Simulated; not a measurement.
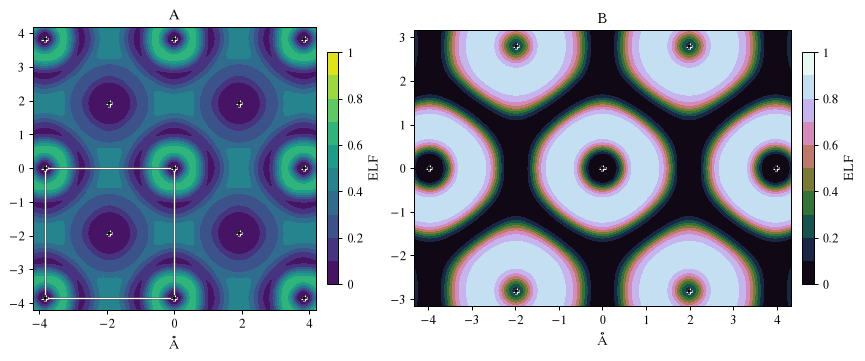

The ELF of 2 systems, each on a plane through atoms (crosses mark nuclei in the plane).

Level of theory: DFT r2SCAN, scalar-relativistic, plane waves, PAW.

System 1: CsCl, the (110) plane of the conventional cell. Space group Pm-3m; changed on purpose from its base cell (volume × 0.88); computed pressure about 3 GPa in this cell.

```xyz
2
Lattice="3.9675 0.0000 0.0000 0.0000 3.9675 0.0000 0.0000 0.0000 3.9675" Properties=species:S:1:pos:R:3 pbc="T T T"
Cs    0.0000    0.0000    0.0000
Cl    1.9837    1.9837    1.9837
```

System 2: TiZn3, the (001) plane of the conventional cell. Space group Pm-3m; changed on purpose from its base cell (volume × 0.97); computed pressure about 4 GPa in this cell; computed without spin polarisation.

```yaml
crystal:
  lattice:
    - [3.83942, 0.00000, 0.00000]
    - [0.00000, 3.83942, 0.00000]
    - [0.00000, 0.00000, 3.83942]
  atoms:
    - { symbol: Ti, position: [0.00000, 0.00000, 0.00000] }
    - { symbol: Zn, position: [0.00000, 0.50000, 0.50000] }
    - { symbol: Zn, position: [0.50000, 0.00000, 0.50000] }
    - { symbol: Zn, position: [0.50000, 0.50000, 0.00000] }
```

Which map belongs to which system?

Panel A is system 2, TiZn3: the plane holds Ti and Zn. Ti–Zn (2.71 Å): the ELF is about 0.25 at the midpoint: no shared electron pair shows on this line. Panel B is system 1, CsCl: the plane holds Cs and Cl. Cs–Cl (3.44 Å): the ELF is about 0.05 at the midpoint (a closed-shell, largely ionic contact).

Time and hardware: of two timed runs behind this (r2SCAN single point; inputs of 2 to 4 atoms), the shorter took 3.2 s of wall time and the longer 17 s, on one thread of Arm Neoverse V2 or Intel Xeon Platinum 8259CL (Skylake/Cascade Lake). Launch command: `dft run input.yaml --threads 1 --pin off --max-ram 2560MiB --backend cpu --events-out ev --progress --plain --runs-dir out`. The hosts were shared, so the times are rough. The program was a development build.
